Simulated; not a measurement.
# A series of single points on GaP

System: GaP (Imm2, 4 atoms in the cell).
Method: DFT PBE, scalar-relativistic, plane waves, PAW, no spin polarisation.

The 7 runs differ only in the geometry, by a shift of atoms along one path in a fixed cell. The shift s is measured from run 4: P4 moves along the Cartesian direction (1.00, 0.00, 0.00), and Ga1, Ga2 and P3 with it in fixed proportion. The structure derives from an entry of the Crystallography Open Database.

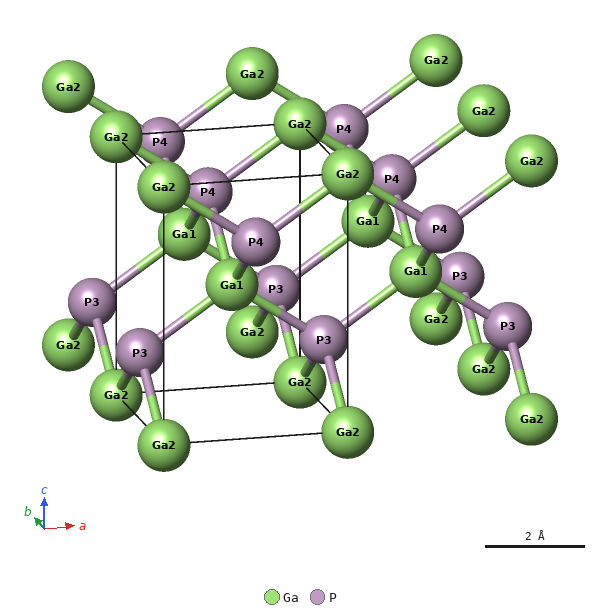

Figure 1. The structure of run 4 (ball-and-stick view of the cell of the calculation, repeated 2 × 2 × 1, seen slightly off an axis; atoms are numbered from 1 in the order of the input). An atom can appear more than once, as a periodic image.

## Input of run 4
```yaml
crystal:
  lattice:
    - [0.0, -2.72525, -2.72525]
    - [0.0, 2.72525, -2.72525]
    - [5.4505, 0.0, 0.0]
  atoms:
    - { symbol: Ga, position: [0.5, 0.5, 0.4963322978] }
    - { symbol: Ga, position: [0.0, 0.0, -0.0036677022] }
    - { symbol: P, position: [0.0, 0.5, 0.2582561233] }
    - { symbol: P, position: [0.5, 0.0, 0.7582561233] }
basis:
  ecutwfc: 420
kpoints:
  mp_grid: { grid: [8, 8, 6] }
hamiltonian:
  xc: pbe
scf:
  occupations: { method: gaussian, width: 0.05 }
output:
  forces: true
  stress: true
  eigenvalues: true
```

Command:
```bash
dft run input.yaml --threads 2 --pin off --max-ram 5120MiB --backend cpu --events-out ev --progress --plain --runs-dir out
```

Run 2 differs from it as follows:
```diff
-    - { symbol: Ga, position: [0.5, 0.5, 0.4963322978] }
-    - { symbol: Ga, position: [0.0, 0.0, -0.0036677022] }
-    - { symbol: P, position: [0.0, 0.5, 0.2582561233] }
-    - { symbol: P, position: [0.5, 0.0, 0.7582561233] }
+    - { symbol: Ga, position: [0.5, 0.5, 0.5048902695] }
+    - { symbol: Ga, position: [0.0, 0.0, 0.0048902695] }
+    - { symbol: P, position: [0.0, 0.5, 0.2389918356] }
+    - { symbol: P, position: [0.5, 0.0, 0.7389918356] }
```

## Results, with one run withheld

```tsv
run	shift s of P4 (Å)	free energy per atom, from the lowest run given (meV)	pressure (GPa)	gap on the mesh (eV)	force along the path (eV/Å)
1	−0.1650	70.01	3.55	0.85	4.919
2	−0.1050	?	?	?	?
3	−0.0150	0.00	2.57	1.45	−1.260
4	0.0000	5.90	2.66	1.36	−1.886
5	0.0300	24.70	2.92	1.15	−3.123
6	0.0450	37.55	3.10	1.05	−3.731
7	0.0600	52.67	3.31	0.94	−4.330
```

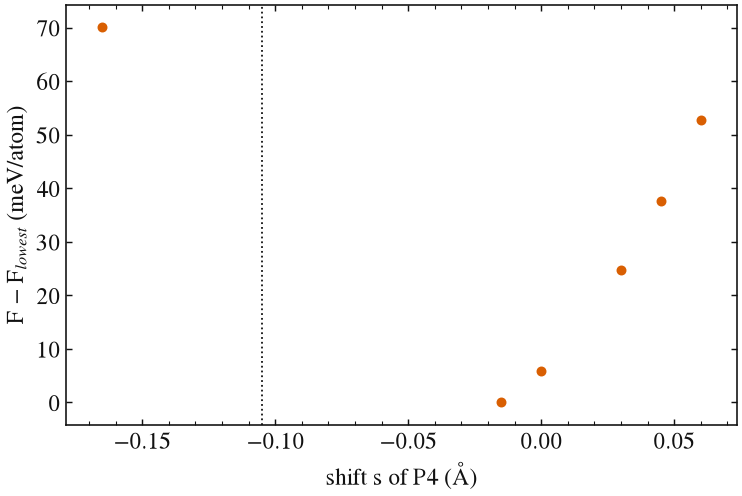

Figure 2. Free energy per atom of the runs given; the dotted line marks run 2.

Fit the runs given and predict run 2.

A cubic polynomial in the coordinate, fitted to the 6 runs given, misses them by at most 0.01 meV per atom. With x = s + 0.0075, it reads F = 2.6625 + 394.89 x + 5155.2 x² − 425.55 x³ (meV per atom). At run 2 it gives 13.56 meV per atom, and the run itself gives 14.14. The slope of the fit gives a force −dF/ds of 2.490 eV/Å along the path (summed over the atoms that move), and the printed forces give 2.507 eV/Å. The fit has its minimum at s = −0.0456 Å. The fit misses that run by 0.58 meV per atom. The gap on the mesh lies between 0.85 eV (run 1) and 1.45 eV (run 3); run 2 has 1.26 eV. These are gaps of this functional on this mesh, which can miss the band edges; they aren't the measured gap.

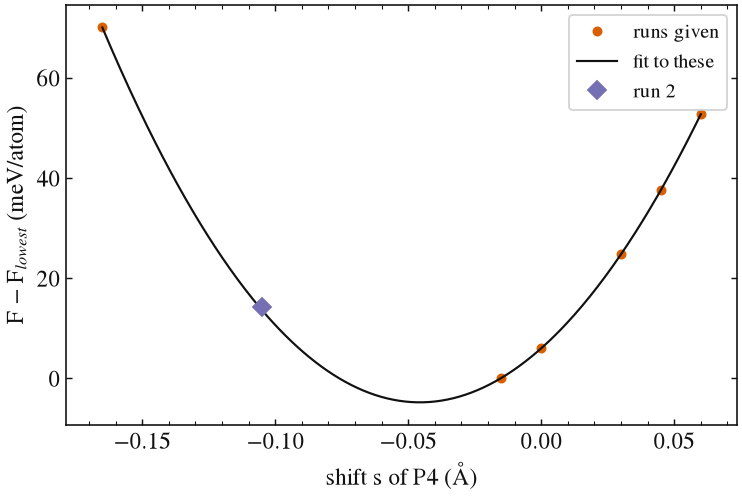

Figure 3. The fit and the withheld run.

## Output, shortened to warnings, some set-up lines, iterations and results (run 2)
```
Basis set: ecut = 420 eV, 1539 PW (Γ), exchange–correlation on 54×54×80 points (8 copies of the dense FFT grid, shifted against one another)
Symmetry: 8 space group operations
k-points: 100 of 384 (time reversal used)
Initial density: superposition of atomic densities (neutral atoms: chi_scale 0, normalization atom), corrected by the library's trained network
[...]
SCF iter   1: F=—  HF=-9079.026933 eV  |F-HF|=—  |Δ(HF+E_count)|=         —  Δρ=1.46e-3  dr2=2.68e-3  ethr=1.77e-3  ⟨swp⟩=6.5  Hψ=11227  notcnv=0
SCF iter   2: F=—  HF=-9079.023567 eV  |F-HF|=—  |Δ(HF+E_count)|=   3.37e-3  Δρ=1.10e-3  dr2=8.46e-4  ethr=7.45e-6  ⟨swp⟩=2.5  Hψ=5012  notcnv=0
SCF iter   3: F=—  HF=-9079.023431 eV  |F-HF|=—  |Δ(HF+E_count)|=   1.37e-4  Δρ=4.28e-4  dr2=2.39e-4  ethr=2.35e-6  ⟨swp⟩=2.0  Hψ=3225  notcnv=0
SCF iter   4: F=—  HF=-9079.023506 eV  |F-HF|=—  |Δ(HF+E_count)|=   7.57e-5  Δρ=1.93e-4  dr2=2.51e-5  ethr=6.63e-7  ⟨swp⟩=2.0  Hψ=2990  notcnv=0
SCF iter   5: F=—  HF=-9079.023520 eV  |F-HF|=—  |Δ(HF+E_count)|=   1.43e-5  Δρ=5.01e-5  dr2=3.10e-6  ethr=6.96e-8  ⟨swp⟩=2.0  Hψ=3950  notcnv=0
SCF iter   6: F=—  HF=-9079.023526 eV  |F-HF|=—  |Δ(HF+E_count)|=   5.31e-6  Δρ=2.17e-5  dr2=1.83e-7  ethr=8.61e-9  ⟨swp⟩=2.0  Hψ=4010  notcnv=0
SCF iter   7: F=-9079.023526 eV  HF=-9079.023526 eV  |F-HF|=9.55e-10  |Δ(HF+E_count)|=   8.48e-8  Δρ=1.85e-6  dr2=2.69e-9  ethr=2.78e-10  ⟨swp⟩=6.7  Hψ=10554  notcnv=0
SCF 1 converged in 7 iterations: F = -9079.023526 eV  dr2 = 2.69e-9
SCF converged after 7 iterations
Free energy (F): -9079.023526 eV
Harris-Foulkes:  -9079.023526 eV  (|F-HF|=9.55e-10)
Internal energy: -9079.023526 eV  (E = F + TS)
E sigma→0 (E₀):  -9079.023526 eV
Fermi energy:    7.953626 eV
--- Per-component energies (eV) ---
  E_band       = -116.812588
  E_kinetic    = 372.710830
  E_local      = -4401.858619  (includes V_loc(G=0)·N_el)
  E_nonlocal   = 917.629863
  E_hartree    = 2035.285999
  E_xc         = -261.621807
  E_vxc        = -238.133091  (∫ρ·V_xc dr)
  E_paw        = -5116.604764  (= ΣΔE_a)
  E_vpaw       = -837.730502  (= ΣTr[D̂ρ^β])
  E_aug_tail   = -0.000214  (compensation charges beyond the density's cutoff)
  E_ewald      = -2624.564814
  E_smearing   = -0.000000  (= −TS)
  E_closure    = 0.000000  (closes the sum)
  Σ components = -9079.023526   (vs F -9079.023526, Δ=0.00e0)
--- Forces (eV/Å), atoms counted from 1 ---
  atom   1  Ga    -0.86807451    -0.00000000     0.00000000
  atom   2  Ga    -0.86807451    -0.00000000     0.00000000
  atom   3  P      0.86807436     0.00000000     0.00000000
  atom   4  P      0.86807436     0.00000000     0.00000000
  max |Σ_I F_I| component: 3.04e-7 eV/Å
--- Stress (GPa, compression-positive) ---
        2.523902       0.000000       0.000000
        0.000000       2.895118      -2.716398
        0.000000      -2.716398       2.895118
  P = ⅓ Tr σ = 2.7714 GPa (27.714 kbar)
```

Run times: 7 timed runs behind this (PBE single point; inputs of 4 atoms) took 2.3 to 2.6 s of wall time each (median 2.4 s), on 2 threads of AMD EPYC 9R45 (Zen 5). The hosts were shared, so the times are rough. The program was a development build.
